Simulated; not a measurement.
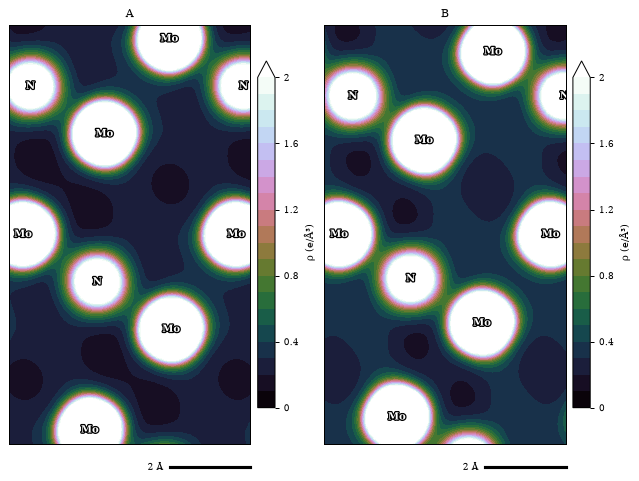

Mo$_{2}$N. The valence charge density (pseudo) of two cells that differ in size and shape, on the (101̄) plane of each (indices in the axes of the calculation cell), at one length scale and on one colour scale: A has 12.6 Å³ an atom and B 10.8.

Space group R-3m; a structure from a database of computed crystals, not necessarily the ambient phase; computed without spin polarisation.

Computed with DFT r2SCAN, scalar-relativistic, plane waves, PAW.

Core electrons are frozen (PAW), and the valence fields are smoothed inside the atomic spheres.

The larger cell:

```xyz
3
Lattice="2.9526 0.0000 0.0000 -1.4763 0.8523 4.9908 1.4763 -2.5570 0.0000" Properties=species:S:1:pos:R:3 pbc="T T T"
Mo    0.0000    0.0000    3.6358
Mo    2.9526   -1.7047    1.3550
N     0.0000    0.0000    0.0000
```

The smaller cell: a = 2.737 Å, b = 5.235 Å, c = 2.737 Å, α = 105.15°, β = 60.00°, γ = 105.15°.

Question: What changes from the larger cell to the smaller?

Answer: From the larger cell to the smaller, Mo–N goes from 2.18 to 2.08 Å, and the density at its midpoint from 0.59 to 0.73 e/Å³; the pressure goes from −14 to 42 GPa.

Cost: of two timed runs behind this (r2SCAN single point; inputs of 3 atoms), the shorter took 41 s of wall time and the longer 54 s, on one thread of Intel Xeon Platinum 8488C (Sapphire Rapids). The hosts were shared, so the times are rough. The program was a development build.
